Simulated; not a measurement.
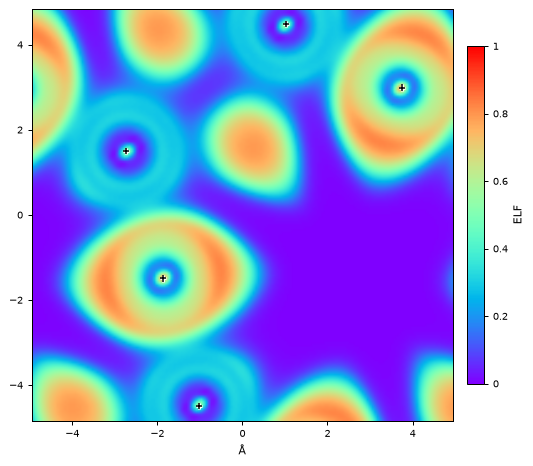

The electron localisation function on a plane through atoms (crosses mark nuclei in the plane).

Level of theory: DFT PBE, scalar-relativistic, plane waves, PAW.

Candidates:
A. Ga2I3, a = 8.30 Å, b = 8.30 Å, c = 3.96 Å, α = 90.00°, β = 90.00°, γ = 120.00°. Space group P6/mmm; started from the random prototype, which need not be the ambient phase; computed without spin polarisation.
B. MnO2, a = 4.45 Å, b = 4.45 Å, c = 2.88 Å, α = 90.00°, β = 90.00°, γ = 90.00°. Space group P4₂/mnm; the program warned that this state isn't the lowest known; spin-polarised.

Which candidate gave the map?

Candidate A: Ga2I3 on the (111) plane of the conventional cell, which holds Ga and I. Ga–I (3.11 Å): the ELF is about 0.45 at the midpoint and 0.30 at its lowest between the atoms.

Timing: of two timed runs behind this (inputs of 5 to 6 atoms), the shorter needed 50 s of wall time and the longer 85 s, on 1 to 2 threads of AMD EPYC 7R43 (Zen 3) or Arm Neoverse V2. The hosts were shared, so the times are rough. The program was a development build.
